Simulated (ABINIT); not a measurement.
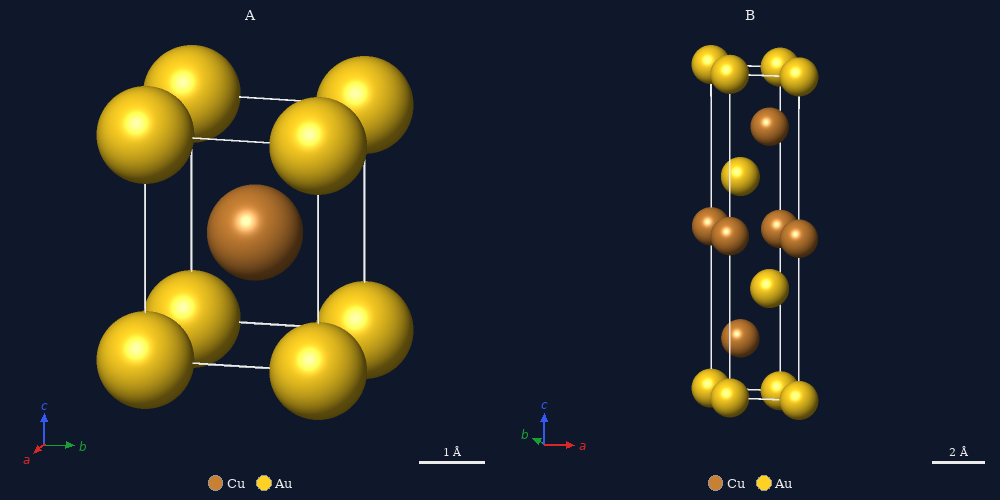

Two structures of CuAu, each relaxed (cell and atoms) at zero pressure; conventional cells in solid outline, small ones repeated, each panel with its own scale. Alike in all runs: ABINIT 10.8.3 (patched build); functional LDA; potentials JTH PAW LDA v2.0; cutoff 707 eV; occupations fermi-dirac, width 0.05 eV; no spin polarisation; no spin-orbit coupling.

**Give the type and space group of each panel.**

A: CuAu (L1₀) type, P4/mmm; B: 6 atoms a cell on a rhombohedral (trigonal R) lattice, R-3m.

**Rank them by energy, lowest first.**

A, then B (+88 meV/atom), static energies at zero smearing.

**Collect the results in a table.**

| panel | space group | E − E(lowest) (meV/atom) | volume (Å³/atom) |
| --- | --- | --- | --- |
| A | P4/mmm | 0 | 13.8 |
| B | R-3m | 88 | 14.1 |

The starts are database entries or structure types tried for this composition, and the most stable form need not be among them.

Caveat: spin-orbit coupling is left out, which matters for Au, if less for volumes and forces than for levels.

Timing: of two timed runs behind this (LDA cell relaxation; inputs of 2 atoms), the shorter needed 11 min of wall time and the longer 33 min, on one thread of Arm Neoverse V2. Launch command: `abinit run.abi > log 2>&1`. The hosts were shared with other jobs, which can slow a run.
